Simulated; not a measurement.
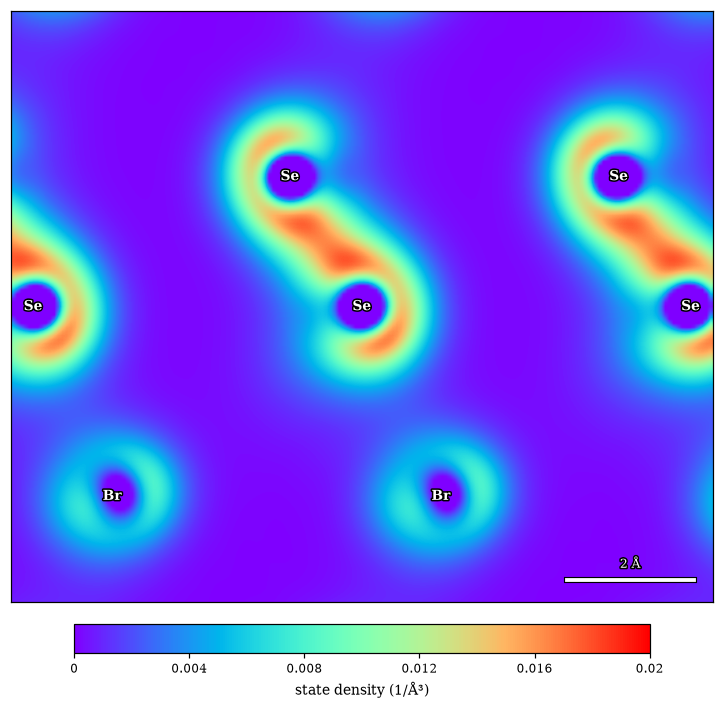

PdSe6Br2. Density of the Kohn–Sham states from −5.3 to −3.5 eV about the valence-band maximum (the lower third of the upper valence band), scaled to one electron a cell: a map on the (011) plane of the conventional cell.

Space group P-1; not relaxed (largest force 0.4 eV/Å). The cell comes from a database of computed structures, not from a measurement.

Theory: DFT r2SCAN, scalar-relativistic, plane waves, PAW.

In a PAW calculation such maps are meaningful between the atoms, not at the nuclei.

```yaml
crystal:
  lattice:
    - [5.18318, 0.00000, 0.00000]
    - [0.59076, 7.75360, 0.00000]
    - [1.42794, 3.33984, 7.41498]
  atoms:
    - { symbol: Pd, position: [0.00000, 0.00000, 0.00000] }
    - { symbol: Se, position: [0.03254, 0.52420, 0.75068] }
    - { symbol: Se, position: [0.96746, 0.47580, 0.24932] }
    - { symbol: Se, position: [0.15007, 0.74846, 0.26340] }
    - { symbol: Se, position: [0.14945, 0.23393, 0.48313] }
    - { symbol: Se, position: [0.85055, 0.76607, 0.51687] }
    - { symbol: Se, position: [0.84993, 0.25154, 0.73660] }
    - { symbol: Br, position: [0.33671, 0.87875, 0.82262] }
    - { symbol: Br, position: [0.66329, 0.12125, 0.17738] }
```

Q: Describe these states.

A: Projected on a minimal set of atomic orbitals (Löwdin), they are Se 4p (70 %), Br 4p (15 %) and Pd 4d (15 %). In space (atomic cells sized by Bader volumes) the density divides as Se about 70 %, Br about 15 % and Pd about 15 %.

The run took 42 s on 2 threads of AMD EPYC 9R45 96-Core Processor (Zen 5), on a shared host, peak memory 1.9 GiB.
